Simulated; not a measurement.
**Single-point calculation, with input and output: PtSe₂ (part 3 of 3)**

The same run, continued: PtSe₂ (P-3m1, 3 atoms in the cell); DFT PBE+U, scalar-relativistic, plane waves, PAW, Ueff = 8 eV on Pt atom 1 d, spin-polarised; cutoff 420 eV, 6×6×4 k-mesh, Gaussian smearing of 0.05 eV, collinear spins. The structure derives from an entry of the Crystallography Open Database. It belongs to a series of runs on one base structure; here: random orbitals: random, high filling.

The program's output, continued
```
--- Forces (eV/Å), atoms counted from 1 ---
  atom   1  Pt     0.00000000     0.00000000     0.00000000
  atom   2  Se     0.00000043    -0.00000039     0.87126292
  atom   3  Se    -0.00000043     0.00000039    -0.87126292
  max |Σ_I F_I| component: 0.00e0 eV/Å
--- Stress (GPa, compression-positive) ---
        9.185025      -0.000004       0.000004
       -0.000004       9.185015      -0.000004
        0.000004      -0.000004       5.908086
  P = ⅓ Tr σ = 8.0927 GPa (80.927 kbar)
--- Band table (eV; the first three rows and the last of 152) ---
  k-point 0 ↑: bands = ["-84.9143", "-39.2632", "-39.2632", "-39.1563", "-35.5650", "-35.5650", "-35.5610", "-35.5610", "-35.5603", "-35.5603", "-35.5569", "-35.5561", "-35.5556", "-35.5556", "-2.5254", "0.2484", "4.5786", "5.3380", "5.3380", "6.7673", "6.7673", "9.2351", "12.1408", "12.1408", "13.5273", "14.3421", "14.3421", "16.9058", "17.5379", "20.6844", "20.6844", "25.2419", "25.6926"]
  k-point 1 ↑: bands = ["-84.9143", "-39.2632", "-39.2632", "-39.1564", "-35.5645", "-35.5645", "-35.5611", "-35.5611", "-35.5600", "-35.5600", "-35.5570", "-35.5563", "-35.5563", "-35.5560", "-2.3066", "-0.2688", "5.0874", "5.3576", "5.3576", "6.7457", "6.7457", "9.4965", "11.8881", "11.8881", "12.3324", "14.7973", "14.7973", "17.4048", "18.6869", "20.4928", "20.4928", "23.6474", "23.9003"]
  k-point 2 ↑: bands = ["-84.9144", "-39.2632", "-39.2632", "-39.1563", "-35.5640", "-35.5640", "-35.5605", "-35.5605", "-35.5603", "-35.5603", "-35.5571", "-35.5571", "-35.5571", "-35.5559", "-1.9569", "-0.8647", "5.3775", "5.3775", "5.5620", "6.7244", "6.7244", "10.1856", "10.9245", "11.6842", "11.6842", "15.2467", "15.2467", "18.1731", "19.6569", "20.2007", "20.2007", "22.2954", "22.8764"]
  k-point 75 ↓: bands = ["-84.9143", "-39.2734", "-39.2662", "-39.1561", "-35.5645", "-35.5640", "-35.5611", "-35.5610", "-35.5603", "-35.5584", "-35.5580", "-35.5565", "-35.5558", "-35.5557", "-1.1481", "-0.3879", "4.3018", "6.0862", "6.4738", "7.0509", "7.3596", "7.9399", "8.5437", "10.4140", "11.8038", "13.8725", "14.4445", "17.9266", "18.0440", "20.4539", "23.1998", "23.6317", "25.3212"]
Occupation matrices written to [file]
--- Löwdin populations: 3 sites ---
  site symbol       q [e]    m [muB]
     0     Pt     17.6864    -0.0000
     1     Se     16.0653    -0.0000
     2     Se     16.0653    -0.0000
  spilling = 0.003659 (of n_electrons = 50.000000)
--- Occupation matrices: 1 shell (run DFT+U table (all-electron-ortho-atomic); ε = 4.45e-4) ---
  Pt0 d_5D: site group D3d (-3m)
  Pt0 d_5D up     Tr n = 4.4887  λ = 0.767 0.767 0.984 0.986 0.986  [2× yz 0.31 Eg(1.00) | z2 1.00 A1g(1.00) | 2× x2-y2 0.31 Eg(1.00)]
  Pt0 d_5D dn     Tr n = 4.4887  λ = 0.767 0.767 0.984 0.986 0.986  [2× xz 0.31 Eg(1.00) | z2 1.00 A1g(1.00) | 2× xy 0.31 Eg(1.00)]
  specified occupation → Pt0 d_5D up: matrix, ‖Δ‖_F = 0.2885, Tr Δ = +0.3613, displaced = 0.2257, d_λ = 0.2885; orbital distance = 0.0000
  specified occupation → Pt0 d_5D dn: matrix, ‖Δ‖_F = 1.7508, Tr Δ = -3.4388, displaced = 1.7597, d_λ = 1.7255; orbital distance = 0.8604
  Tr n, λ and their labels are of the run-group-symmetrised matrices; stabiliser: 24 of 24 elements of G0×{1,Θ} (closed), max defect 1.4e-6 at τ = 9.4e-5
```

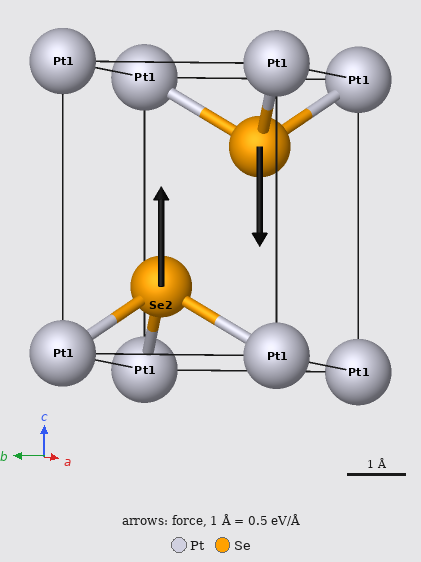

Forces on the atoms as black arrows (ball-and-stick view of the cell of the calculation, seen at an oblique angle; atoms are numbered from 1 in the order of the input). The largest act on Se2, Se3 (0.87 eV/Å). The geometry is not a stationary point of this energy.

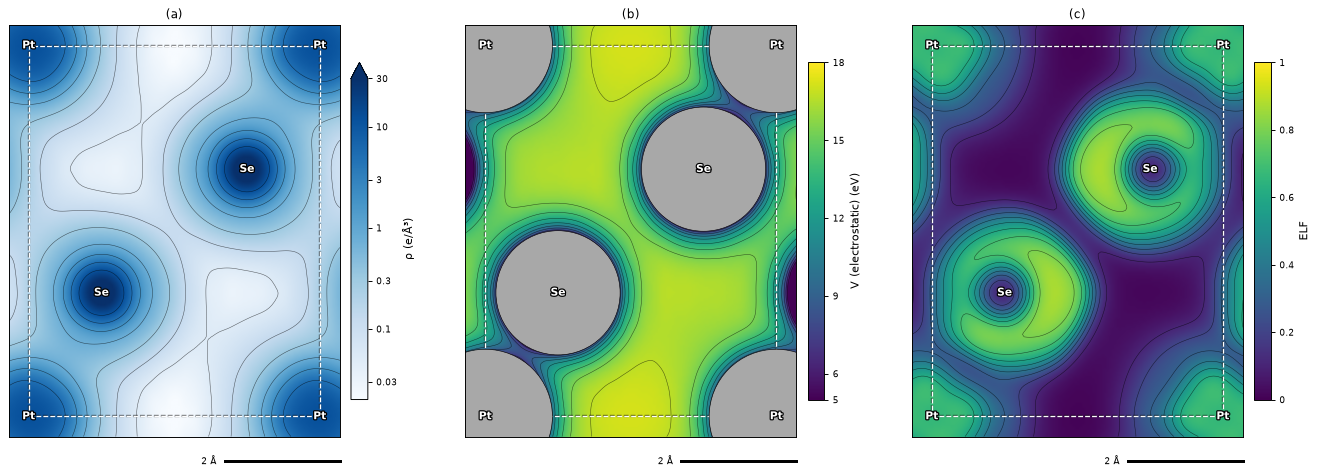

(a) valence charge density (pseudo); (b) electrostatic potential (local pseudopotential plus Hartree) felt by an electron; (c) ELF on the (110) plane of the conventional cell. Grey discs, where drawn, cover atomic cores. The plane passes through Pt and Se nuclei. Pt–Se (2.49 Å): ρ is about 0.59 e/Å³ halfway; the ELF is about 0.45 at the midpoint. Away from the nuclei the density in this plane falls to 0.02 e/Å³ at its lowest. The strong features right at Pt lie inside the PAW spheres (semicore, d or f shells) and say nothing about bonding. Outside the cores the potential energy rises away from the atoms and is highest about 2.4 Å from the nearest atoms; outside the discs it spans about 11 eV, and its zero is arbitrary. The fields are those of the smooth PAW valence density.

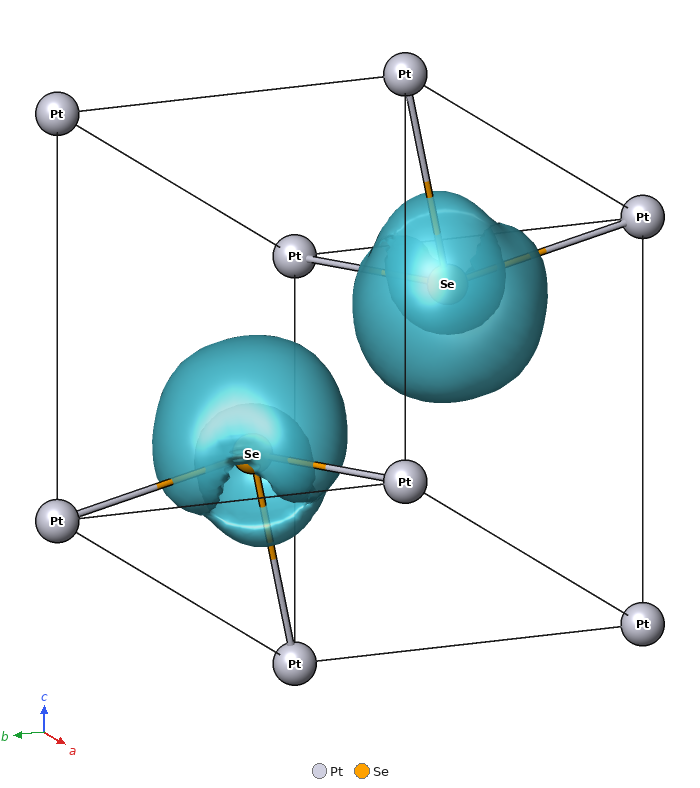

Isosurface of the ELF at 0.7 (cyan), seen at an oblique angle. Core shells and regions of very low density are left out. Sticks mark near contacts. The outline is the cell set on symmetry axes. Values along some short contacts: Pt–Se (2.49 Å): the ELF is about 0.45 at the midpoint.

The run was set up as follows.

Input file
```yaml
crystal:
  lattice:
    - [3.72400029, 0.0, 0.0]
    - [-1.86200015, 3.22507886, 0.0]
    - [0.0, 0.0, 5.06199958]
  atoms:
    - { symbol: Pt, position: [0.0, 0.0, 0.0], spin: 4.0 }
    - { symbol: Se, position: [0.3333333333, 0.6666666667, 0.25] }
    - { symbol: Se, position: [0.6666666667, 0.3333333333, 0.75] }
basis:
  ecutwfc: 420
  ecutrho_ratio: 4
kpoints:
  mp_grid: { grid: [6, 6, 4] }
hamiltonian:
  xc: pbe
  hubbard:
    sites:
      - { site: 0, l: d, u_eff: 8.0, starting_ns: [{ spin: up, occupation_matrix: s0up }, { spin: down, occupation_matrix: s0down }] }
    occupation_matrices:
      s0up:
        matrix:
          - [0.97, 0.0, 0.0, 0.0, 0.0]
          - [0.0, 0.97, 0.0, 0.0, 0.0]
          - [0.0, 0.0, 0.97, 0.0, 0.0]
          - [0.0, 0.0, 0.0, 0.97, 0.0]
          - [0.0, 0.0, 0.0, 0.0, 0.97]
      s0down:
        matrix:
          - [0.0475, 0.0453, 0.00324, -0.11649, -0.09869]
          - [0.0453, 0.09461, 0.00533, -0.19187, -0.16255]
          - [0.00324, 0.00533, 0.02038, -0.0137, -0.01161]
          - [-0.11649, -0.19187, -0.0137, 0.51337, 0.41799]
          - [-0.09869, -0.16255, -0.01161, 0.41799, 0.37413]
    ns_hold: until_converged
scf:
  occupations: { method: gaussian, width: 0.05 }
  lower_state_search: "off"
  max_iter: 150
output:
  forces: true
  stress: true
  eigenvalues: true
  populations: true
  hubbard: { sites: [{ site: 0, l: d }] }
  write_density: true
  write_potential: true
  elf: true
  volumetric_format: npy
magnetization:
  spin_polarized: true
```

Run as:
```bash
dft run input.yaml --threads 2 --pin off --max-ram 3072MiB --backend cpu --events-out ev --progress --plain --runs-dir out
```

Summary

| quantity | value |
| --- | --- |
| outcome | converged |
| space group (tolerance 0.01 Å) | P-3m1 (164) |
| electrons treated | 50 |
| free energy | −23458.7374 eV |
| Fermi energy | 12.924 eV |
| gap on the k-point mesh | none (metallic) |
| net moment of the cell | 0.00 μB |
| integrated absolute moment | 0.00 μB |
| pressure | 8.09 GPa |
| largest force (length of the vector) | 0.871 eV/Å |
| hardware | 2 threads of AMD EPYC (Zen 4), 64 GiB of memory available, shared host |
| wall time | 18 s (CPU time 35 s) |
| peak memory | 0.64 GiB |

Remarks

The program warns: starting moments were lost or changed; the typed occupations were not kept; the occupation matrices lower the symmetry. Spin–orbit coupling is left out, which matters for Pt. The cell is under a pressure of 8.1 GPa at this level, so it is not at its volume of zero pressure.
